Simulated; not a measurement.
Here is a crystal structure:

```cif
data_structure
_symmetry_space_group_name_H-M 'P 1'
_symmetry_Int_Tables_number 1
_cell_length_a 3.3792
_cell_length_b 5.5883
_cell_length_c 4.8628
_cell_angle_alpha 90.000
_cell_angle_beta 90.190
_cell_angle_gamma 90.000
_cell_volume 91.83
loop_
_atom_site_label
_atom_site_type_symbol
_atom_site_fract_x
_atom_site_fract_y
_atom_site_fract_z
_atom_site_occupancy
Mg1 Mg 0.52073 0.17804 0.99296 1
Mg2 Mg 0.52073 0.82196 0.49296 1
O1 O 0.47927 0.17922 0.60244 1
O2 O 0.47927 0.82078 0.10244 1
Mg3 Mg 0.02073 0.67804 0.99296 1
Mg4 Mg 0.02073 0.32196 0.49296 1
O3 O 0.97927 0.67922 0.60244 1
O4 O 0.97927 0.32078 0.10244 1
```

### Give a crystallographic description of this input.

Formula: MgO. The atoms follow space group Cc (No. 9); the Bravais lattice is base-centred monoclinic. The cell comprises 4 formula units: 4 Mg, 4 O. The coordination shell of Mg holds four O in a distorted tetrahedral arrangement at 1.82 to 2.07 Å. Each O atom is coordinated by four Mg in a distorted tetrahedral arrangement at 1.82 to 2.07 Å. The bonds build a three-dimensional framework.

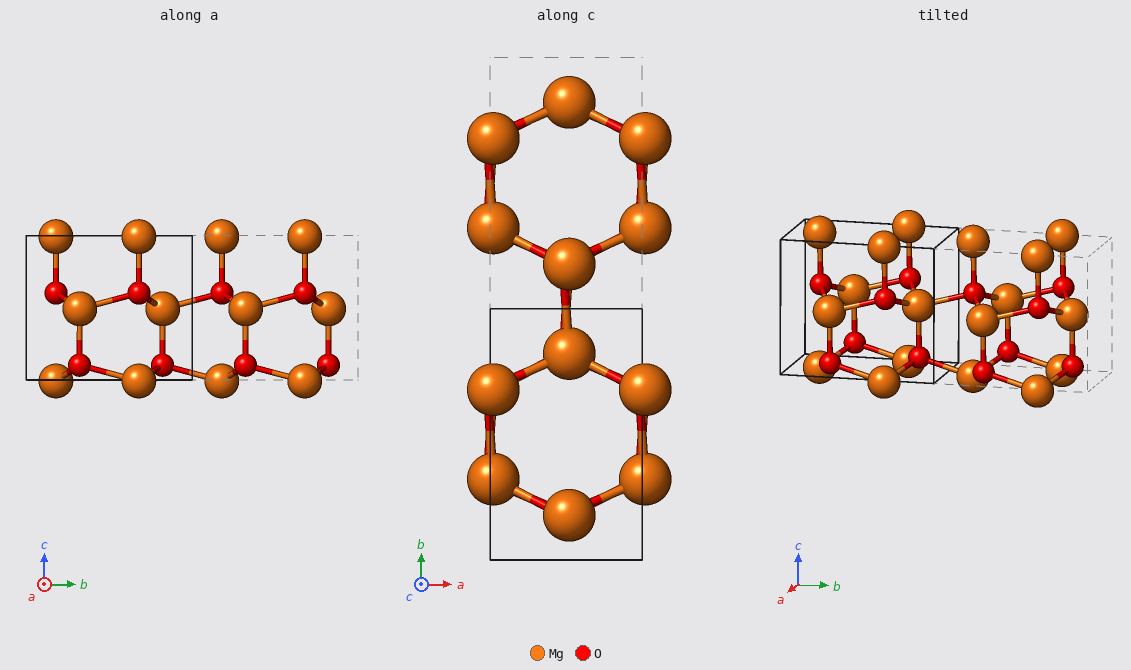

Structure drawing (ball-and-stick), viewed along the a axis, along the c axis and slightly off an axis. Shown are 1×2×1 repeats of the conventional unit cell, one of them outlined in solid lines.

The cell started as a structure listed in the Materials Project. The cell was then strained or its atoms displaced on purpose. The program was used for an electronic-structure calculation on it.

At this level of theory the cell isn't at rest (compressed, at 7 GPa and force components up to 2.1 eV/Å), so its distances can differ from those at equilibrium, the more so the softer the solid.

The PBEsol single point behind this (4 atoms in its input) took 17 s of wall time on one thread (processor not recorded). Launch command: `dft run input.yaml --threads 1 --pin off --max-ram 1331MiB --backend cpu --events-out ev --progress --plain --runs-dir out`. The program was a development build.
